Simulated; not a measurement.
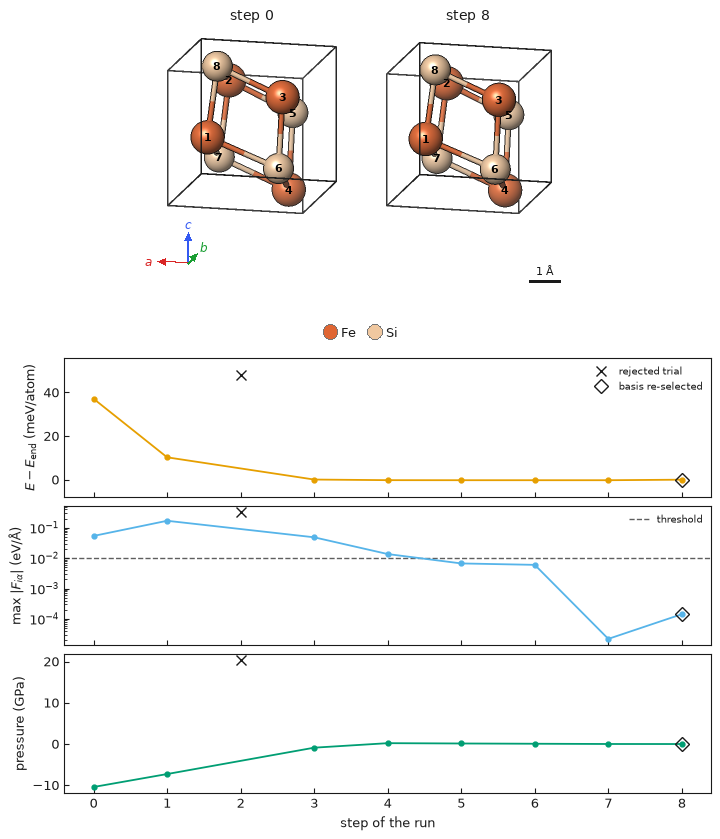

First and last geometry of a relaxation of a crystal of FeSi (set up in P2_13), with the history of the run. The picture is a ball-and-stick view of the cell of the calculation, seen from a free direction.

The run lets cell and atoms move.

Method: Kohn-Sham DFT of a periodic cell, PBE, built-in PAW.

Input
```yaml
crystal:
  lattice:
    - [4.5507, 0.0, 0.0]
    - [0.0, 4.5507, 0.0]
    - [0.0, 0.0, 4.5507]
  atoms:
    - { symbol: Fe, position: [0.86348, 0.63652, 0.36348], spin: 3.0 }
    - { symbol: Fe, position: [0.63652, 0.36348, 0.86348], spin: 3.0 }
    - { symbol: Fe, position: [0.36348, 0.86348, 0.63652], spin: 3.0 }
    - { symbol: Fe, position: [0.13652, 0.13652, 0.13652], spin: 3.0 }
    - { symbol: Si, position: [0.1576, 0.3424, 0.6576] }
    - { symbol: Si, position: [0.3424, 0.6576, 0.1576] }
    - { symbol: Si, position: [0.6576, 0.1576, 0.3424] }
    - { symbol: Si, position: [0.8424, 0.8424, 0.8424] }
hamiltonian:
  xc: pbe
  pseudopotentials: { kind: paw }
magnetization:
  spin_polarized: true
kpoints:
  mp_grid: { grid: [6, 6, 6] }
scf:
  occupations: { method: fermi_dirac, width: 0.05 }
output:
  forces: true
  stress: true
  eigenvalues: true
relax:
  f_tol: 0.01
  max_steps: 40
  cell: { stress_tol: 0.05 }
```

Command:
```bash
dft run input.yaml --threads 4 --pin off --max-ram 11264MiB --backend cpu --events-out ev --progress --plain --runs-dir out
```

Did the run converge, and what did it change?

It converged. The energy falls by 37.1 meV per atom in 6 accepted moves (8 points after the start). The largest force component goes from 0.054 to 0.00014 eV/Å. Pressure: −10.43 GPa at the start and −0.01 GPa at the end. The line search rejected the trial step at point 2 of the run, counted from 0. The SCF was repeated once at an unchanged geometry on a basis and grid sized afresh for the cell, which shifted the energy by 0.2 meV per atom at most. The largest moves relative to the cell, 0.012 Å, are those of Si5, Si6, Si7 and Si8. Si8 goes along [−1 −1 −1]. Largest moves by element: Si 0.012 Å, Fe 0.003 Å. The drawn cell changes as follows: a = b = c 4.551 → 4.448 Å (−2.3 %); the volume changes by −6.6 %. Some distances before and after: Fe1–Si6 2.374 → 2.311 Å, Fe1–Si6 (another image) 2.551 → 2.500 Å, Fe1–Si5 2.318 → 2.275 Å. The space group stays P2_13 (No. 198). At step 2 the optimiser overshot: the energy rose above the start, and later steps came back. The program noted that the starting moments weren't kept.

The PBE cell relaxation behind this (8 atoms in its input) needed 1.9 min (wall time) on 4 threads of Arm Neoverse V1, with a peak memory of 0.55 GiB. The host was shared with other jobs. The program was a development build.
